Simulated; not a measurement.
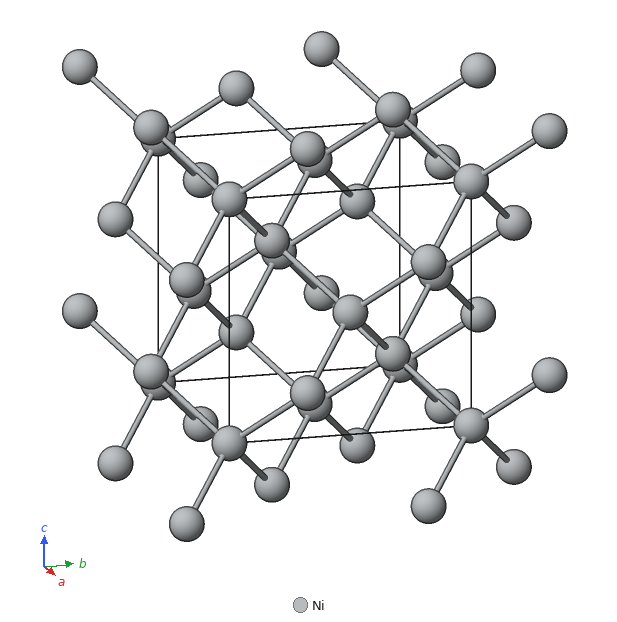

The figure gives a ball-and-stick picture of the atoms, viewed slightly off an axis. Atoms at the boundary of the conventional unit cell (the box) are drawn once for each face, edge or corner they touch. Neighbours across the faces are drawn wherever a bond reaches them.

The composition is Ni.

Question: Which known structure type is this?

Answer: Diamond.

Question: What surrounds each Ni atom?

Answer: Four Ni in a tetrahedral arrangement.

Question: How do the bonded atoms link up through the crystal?

Answer: The bonds build a three-dimensional framework.

Its origin is a structure listed in the Materials Project, with elements exchanged, so it need not be a known form of the compound. The picture shows the end point of a geometry optimisation with DFT r2SCAN, scalar-relativistic, plane waves, PAW.

The r2SCAN cell relaxation behind this (2 atoms in its input) needed 34 s of wall time on one thread of AMD EPYC 9R45 (Zen 5), with a peak memory of 0.57 GiB. The host was shared, so the time is rough. The program was a development build.
